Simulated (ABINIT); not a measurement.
# Effective mass calculation of SnS₂ (part 1 of 2)

SnS₂ (3 atoms in the cell), computed with Kohn-Sham DFT of a periodic cell, LDA, HGH LDA, no spin polarisation (ABINIT 10.8.3).

The structure derives from an entry of the Crystallography Open Database.

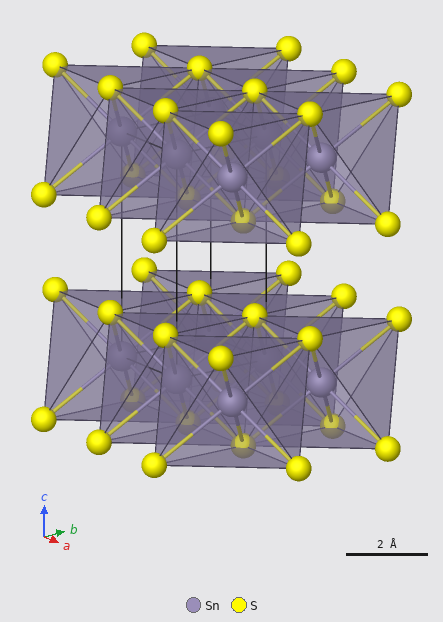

*The structure (polyhedral view of the cell of the calculation, repeated 2 × 1 × 1, seen slightly off an axis; polyhedra are completed across the faces of the cell).*

**Input**
```
# Datasets
ndtset 3

# Pseudopotentials
pp_dirpath "./"
pseudos "Sn.hgh, S.hgh"

# Structure
acell 3*1.0 Angstrom
rprim
     3.6254953800     0.0000000000     0.0000000000
    -1.8127476900     3.1397711000     0.0000000000
     0.0000000000     0.0000000000     5.6724652700
ntypat 2
znucl 50 16
natom 3
typat 1 2 2
chkprim 0
chksymtnons 0
tolsym 1.0e-6
xred
            0.0            0.0            0.0
            2/3            1/3   0.7428256600
            1/3            2/3   0.2571743400

# Plane-wave basis
ecut 28.0
ecutsm 0.5

# Exchange and correlation
ixc 7

# Bands and occupations
occopt 1

# SCF cycle
nstep 80
diemac 6.0

# Output
iomode 3
prteig 0
prtebands 0

# Dataset 1: ground state
kptopt1 1
ngkpt1 6 6 4
nshiftk1 1
shiftk1 0.0 0.0 0.0
nband1 8
tolvrs1 1.0e-14
prtden1 1
prtwf1 0

# Datasets 2 and 3: the band edges
kptopt2 0
nkpt2 2
kpt2
  0.0 0.0 0.0
  1/2 0.0 1/4
istwfk2 2*1
nband2 14
getden2 1
kptopt3 0
nkpt3 2
kpt3
  0.0 0.0 0.0
  1/2 0.0 1/4
istwfk3 2*1
nband3 14
getden3 1

# Dataset 2: bands at fixed density
iscf2 -2
nbdbuf2 2
tolwfr2 1.0e-20
nstep2 200

# Dataset 3: effective masses
iscf3 -3
getwfk3 2
rfelfd3 2
rfdir3 1 1 1
nqpt3 1
qpt3 0.0 0.0 0.0
tolwfr3 1.0e-20
nbdbuf3 2
nstep3 200
efmas3 1
efmas_bands3 8 8 9 9
efmas_calc_dirs3 1
efmas_n_dirs3 5
efmas_dirs3
  1 0 0
  0 1 0
  0 0 1
  1 1 0
  1 1 1
efmas_ntheta3 40
prtwf3 0
prtden3 0
prtpot3 0
```

Launched with:
```bash
abinit run.abi > log 2>&1
```

**Output**
```
.Version 10.8.3 of ABINIT
 DATASET    1 : space group P-3 m 1 (#164); Bravais hP (primitive hexag.)
================================================================================
 Values of the parameters that define the memory need for DATASET  1.
     intxc =       0    ionmov =       0      iscf =       7    lmnmax =       6
     lnmax =       6     mgfft =      54  mpssoang =       3    mqgrid =    3001
     natom =       3  nloc_mem =       1    nspden =       1   nspinor =       1
    nsppol =       1      nsym =      12    n1xccc =       0    ntypat =       2
    occopt =       1   xclevel =       1
       mpw =        3104          nfft =       69984          nkpt =          24
================================================================================
================================================================================

 DATASET    2 : space group P-3 m 1 (#164); Bravais hP (primitive hexag.)
================================================================================
 Values of the parameters that define the memory need for DATASET  2.
     intxc =       0    ionmov =       0      iscf =      -2    lmnmax =       6
     lnmax =       6     mgfft =      54  mpssoang =       3    mqgrid =    3001
     natom =       3  nloc_mem =       1    nspden =       1   nspinor =       1
    nsppol =       1      nsym =      12    n1xccc =       0    ntypat =       2
    occopt =       1   xclevel =       1
       mpw =        3088          nfft =       69984          nkpt =           2
================================================================================
================================================================================

 DATASET    3 : space group P-3 m 1 (#164); Bravais hP (primitive hexag.)
================================================================================
 Values of the parameters that define the memory need for DATASET  3 (RF).
     intxc =       0      iscf =      -3    lmnmax =      14     lnmax =       6
     mgfft =      54  mpssoang =       3    mqgrid =    3001     natom =       3
  nloc_mem =       1    nspden =       1   nspinor =       1    nsppol =       1
      nsym =      12    n1xccc =       0    ntypat =       2    occopt =       1
   xclevel =       1
      nfft =       69984          nkpt =           2
================================================================================
================================================================================

--------------------------------------------------------------------------------
------------- Echo of variables that govern the present computation ------------
--------------------------------------------------------------------------------
 -outvars: echo values of preprocessed input variables --------
            acell      1.8897261259E+00  1.8897261259E+00  1.8897261259E+00 Bohr
              amu      1.18710000E+02  3.20660000E+01
          chkprim           0
      chksymtnons           0
           diemac      6.00000000E+00
             ecut      2.80000000E+01 Hartree
           ecutsm      5.00000000E-01 Hartree
           getden1          0
           getden2          1
           getden3          1
           getwfk1          0
           getwfk2          0
           getwfk3          2
             iscf1          7
             iscf2         -2
             iscf3         -3
              ixc           7
           jdtset        1    2    3
           kptopt1          1
           kptopt2          0
           kptopt3          0
         kptrlatt        6    0    0      0    6    0      0    0    4
          kptrlen1     4.11071600E+01
          kptrlen2     3.00000000E+01
          kptrlen3     3.00000000E+01
            natom           3
            nband1          8
            nband2         14
            nband3         14
           nbdbuf1          0
           nbdbuf2          2
           nbdbuf3          2
           ndtset           3
            ngfft          36      36      54
             nkpt1         24
             nkpt2          2
             nkpt3          2
             nqpt1          0
             nqpt2          0
             nqpt3          1
            nstep1         80
            nstep2        200
            nstep3        200
             nsym          12
           ntypat           2
        optdriver1          0
        optdriver2          0
        optdriver3          1
           prtden1          1
           prtden2          1
           prtden3          0
        prtebands           0
           prteig           0
            prtwf1          0
            prtwf2          1
            prtwf3          0
           rfelfd1          0
           rfelfd2          0
           rfelfd3          2
            rprim      3.6254953800E+00  0.0000000000E+00  0.0000000000E+00
                      -1.8127476900E+00  3.1397711000E+00  0.0000000000E+00
                       0.0000000000E+00  0.0000000000E+00  5.6724652700E+00
           shiftk1     0.00000000E+00  0.00000000E+00  0.00000000E+00
           shiftk2     5.00000000E-01  5.00000000E-01  5.00000000E-01
           shiftk3     5.00000000E-01  5.00000000E-01  5.00000000E-01
          spgroup         164
           tolsym      1.00000000E-06
           tolvrs1     1.00000000E-14
           tolvrs2     0.00000000E+00
           tolvrs3     0.00000000E+00
           tolwfr1     0.00000000E+00
           tolwfr2     1.00000000E-20
           tolwfr3     1.00000000E-20
            typat      1  2  2
           useylm1          0
           useylm2          0
           useylm3          1
           xangst      0.0000000000E+00  0.0000000000E+00  0.0000000000E+00
                       1.8127476900E+00  1.0465903667E+00  4.2136527580E+00
                       4.0779317168E-19  2.0931807333E+00  1.4588125120E+00
            xcart      0.0000000000E+00  0.0000000000E+00  0.0000000000E+00
                       3.4255966695E+00  1.9777691590E+00  7.9626497023E+00
                       7.7061741048E-19  3.9555383180E+00  2.7567561167E+00
             xred      0.0000000000E+00  0.0000000000E+00  0.0000000000E+00
                       6.6666666667E-01  3.3333333333E-01  7.4282566000E-01
                       3.3333333333E-01  6.6666666667E-01  2.5717434000E-01
            znucl       50.00000   16.00000

================================================================================

 chkinp: Checking input parameters for consistency, jdtset=   1.

 chkinp: Checking input parameters for consistency, jdtset=   2.

 chkinp: Checking input parameters for consistency, jdtset=   3.

================================================================================
== DATASET  1 ==================================================================

--- !DatasetInfo
iteration_state: {dtset: 1, }
dimensions: {natom: 3, nkpt: 24, mband: 8, nsppol: 1, nspinor: 1, nspden: 1, mpw: 3104, }
cutoff_energies: {ecut:  28.0, pawecutdg:  -1.0, }
electrons: {nelect:   1.60000000E+01, charge:   0.00000000E+00, occopt:   1.00000000E+00, tsmear:   1.00000000E-02, }
meta: {optdriver: 0, ionmov: 0, optcell: 0, iscf: 7, paral_kgb: 0, }
...

 Exchange-correlation functional for the present dataset will be:
  LDA: Perdew-Wang 92 LSD fit to Ceperley-Alder data - ixc=7
  J.P.Perdew and Y.Wang, PRB 45, 13244 (1992)

 Real(R)+Recip(G) space primitive vectors, cartesian coordinates (Bohr,Bohr^-1):
 R(1)=  6.8511933  0.0000000  0.0000000  G(1)=  0.1459600  0.0842700  0.0000000
 R(2)= -3.4255967  5.9333075  0.0000000  G(2)=  0.0000000  0.1685401  0.0000000
 R(3)=  0.0000000  0.0000000 10.7194058  G(3)=  0.0000000  0.0000000  0.0932888
 Unit cell volume ucvol=  4.3574638E+02 bohr^3
 Angles (23,13,12)=  9.00000000E+01  9.00000000E+01  1.20000000E+02 degrees

 getcut: wavevector=  0.0000  0.0000  0.0000  ngfft=  36  36  54
         ecut(hartree)=     28.000   => boxcut(ratio)=   2.11485

--- Pseudopotential description ------------------------------------------------
- pspini: atom type   1  psp file is ./Sn.hgh
  50.00000   4.00000     10605                znucl, zion, pspdat
    3    1    2    0      2001   0.00000      pspcod,pspxc,lmax,lloc,mmax,r2well

 pspatm : COMMENT -
  the projectors are not normalized,
  so that the KB energies are not consistent with
  definition in PRB44, 8503 (1991).
  However, this does not influence the results obtained hereafter.

- pspini: atom type   2  psp file is ./S.hgh
  16.00000   6.00000     10605                znucl, zion, pspdat
    3    1    1    0      2001   0.00000      pspcod,pspxc,lmax,lloc,mmax,r2well

 pspatm : COMMENT -
  the projectors are not normalized,
  so that the KB energies are not consistent with
  definition in PRB44, 8503 (1991).
  However, this does not influence the results obtained hereafter.

   3.72552107E+02                                ecore*ucvol(ha*bohr**3)
--------------------------------------------------------------------------------

================================================================================

--- !BeginCycle
iteration_state: {dtset: 1, }
solver: {iscf: 7, nstep: 80, nline: 4, wfoptalg: 0, }
tolerances: {tolvrs: 1.00E-14, }
...

     iter   Etot(hartree)      deltaE(h)  residm     vres2
 ETOT  1  -23.954802305416    -2.395E+01 5.265E-02 5.869E+02
 ETOT  2  -24.060114350780    -1.053E-01 1.322E-04 2.617E+02
 ETOT  3  -24.093118645088    -3.300E-02 5.501E-04 1.721E+00
 ETOT  4  -24.093323498021    -2.049E-04 1.460E-05 3.075E-01
 ETOT  5  -24.093349916185    -2.642E-05 9.007E-07 3.293E-03
 ETOT  6  -24.093350152151    -2.360E-07 1.114E-07 1.273E-04
 ETOT  7  -24.093350165097    -1.295E-08 3.266E-09 7.339E-06
 ETOT  8  -24.093350165839    -7.426E-10 6.090E-10 5.171E-07
 ETOT  9  -24.093350165900    -6.075E-11 4.944E-11 1.160E-08
 ETOT 10  -24.093350165903    -2.817E-12 1.112E-11 1.912E-11
 ETOT 11  -24.093350165903     2.309E-13 9.063E-13 8.441E-12
 ETOT 12  -24.093350165903     4.263E-14 2.006E-13 6.419E-13
 ETOT 13  -24.093350165902     2.629E-13 1.639E-14 4.808E-15

 At SCF step   13       vres2   =  4.81E-15 < tolvrs=  1.00E-14 =>converged.

 Cartesian components of stress tensor (hartree/bohr^3)
  sigma(1 1)=  3.26723119E-08  sigma(3 2)=  0.00000000E+00
  sigma(2 2)=  3.26727907E-08  sigma(3 1)=  0.00000000E+00
  sigma(3 3)= -7.99425623E-09  sigma(2 1)=  0.00000000E+00

--- !ResultsGS
iteration_state: {dtset: 1, }
comment   : Summary of ground state results
lattice_vectors:
- [  6.8511933,   0.0000000,   0.0000000, ]
- [ -3.4255967,   5.9333075,   0.0000000, ]
- [  0.0000000,   0.0000000,  10.7194058, ]
lattice_lengths: [   6.85119,    6.85119,   10.71941, ]
lattice_angles: [ 90.000,  90.000, 120.000, ] # degrees, (23, 13, 12)
lattice_volume:   4.3574638E+02
convergence: {deltae:  2.629E-13, res2:  4.808E-15, residm:  1.639E-14, diffor: null, }
etotal    :  -2.40933502E+01
entropy   :   0.00000000E+00
fermie    :   1.46003246E-01
cartesian_stress_tensor: # hartree/bohr^3
- [  3.26723119E-08,   0.00000000E+00,   0.00000000E+00, ]
- [  0.00000000E+00,   3.26727907E-08,   0.00000000E+00, ]
- [  0.00000000E+00,   0.00000000E+00,  -7.99425623E-09, ]
pressure_GPa:  -5.6244E-04
xred      :
- [  0.0000E+00,   0.0000E+00,   0.0000E+00, Sn]
- [  6.6667E-01,   3.3333E-01,   7.4283E-01,  S]
- [  3.3333E-01,   6.6667E-01,   2.5717E-01,  S]
cartesian_forces: # hartree/bohr
- [ -2.09609827E-28,  -1.21018290E-28,  -0.00000000E+00, ]
- [ -1.46726879E-27,  -1.57323777E-27,  -1.48429732E-06, ]
- [  1.67687862E-27,   1.69425606E-27,   1.48429732E-06, ]
force_length_stats: {min:   2.42036580E-28, max:   1.48429732E-06, mean:   9.89531549E-07, }
...

 Integrated electronic density in atomic spheres:
 ------------------------------------------------
 Atom  Sphere_radius  Integrated_density
    1        2.00000          0.96074231
    2        2.00000          3.86247287
    3        2.00000          3.86247287
================================================================================

 ----iterations are completed or convergence reached----

 Mean square residual over all n,k,spin=   86.693E-18; max=  16.387E-15
 reduced coordinates (array xred) for    3 atoms
       0.000000000000      0.000000000000      0.000000000000
       0.666666666667      0.333333333333      0.742825660000
       0.333333333333      0.666666666667      0.257174340000
 rms dE/dt=  7.5004E-06; max dE/dt=  1.5911E-05; dE/dt below (all hartree)
    1       0.000000000000      0.000000000000      0.000000000000
    2       0.000000000000      0.000000000000      0.000015910785
    3      -0.000000000000     -0.000000000000     -0.000015910785

 cartesian coordinates (angstrom) at end:
    1      0.00000000000000     0.00000000000000     0.00000000000000
    2      1.81274769000000     1.04659036666667     4.21365275801483
    3      0.00000000000000     2.09318073333333     1.45881251198517

 cartesian forces (hartree/bohr) at end:
    1     -0.00000000000000    -0.00000000000000    -0.00000000000000
    2     -0.00000000000000    -0.00000000000000    -0.00000148429732
    3      0.00000000000000     0.00000000000000     0.00000148429732
 frms,max,avg= 6.9970447E-07 1.4842973E-06   0.000E+00  0.000E+00  0.000E+00 h/b

 cartesian forces (eV/Angstrom) at end:
    1     -0.00000000000000    -0.00000000000000    -0.00000000000000
    2     -0.00000000000000    -0.00000000000000    -0.00007632563720
    3      0.00000000000000     0.00000000000000     0.00007632563720
 frms,max,avg= 3.5980250E-05 7.6325637E-05   0.000E+00  0.000E+00  0.000E+00 e/A
 length scales=  1.889726125908  1.889726125908  1.889726125908 bohr
              =  1.000000000000  1.000000000000  1.000000000000 angstroms
 Fermi (or HOMO) energy (hartree) =   0.14600   Average Vxc (hartree)=  -0.34400
 Eigenvalues (hartree) for nkpt=  24  k points:
 kpt#   1, nband=  8, wtk=  0.00694, kpt=  0.0000  0.0000  0.0000 (reduced coord)
  -0.38055   -0.29516   -0.08266    0.11332    0.11332    0.11887    0.11887    0.14600
 prteigrs : prtvol=0 or 1, do not print more k-points.

--- !EnergyTerms
iteration_state     : {dtset: 1, }
comment             : Components of total free energy in Hartree
kinetic             :  9.04963688617917E+00
hartree             :  2.89520079240582E+00
xc                  : -5.54388029450137E+00
Ewald energy        : -2.29320927856181E+01
psp_core            :  8.54974638676048E-01
local_psp           : -1.28527768163377E+01
non_local_psp       :  4.43558741329389E+00
total_energy        : -2.40933501659023E+01
total_energy_eV     : -6.55613457324038E+02
band_energy         : -8.17730258837770E-01
...

 Cartesian components of stress tensor (hartree/bohr^3)
  sigma(1 1)=  3.26723119E-08  sigma(3 2)=  0.00000000E+00
  sigma(2 2)=  3.26727907E-08  sigma(3 1)=  0.00000000E+00
  sigma(3 3)= -7.99425623E-09  sigma(2 1)=  0.00000000E+00

-Cartesian components of stress tensor (GPa)         [Pressure= -5.6244E-04 GPa]
- sigma(1 1)=  9.61252603E-04  sigma(3 2)=  0.00000000E+00
- sigma(2 2)=  9.61266691E-04  sigma(3 1)=  0.00000000E+00
- sigma(3 3)= -2.35199138E-04  sigma(2 1)=  0.00000000E+00
```
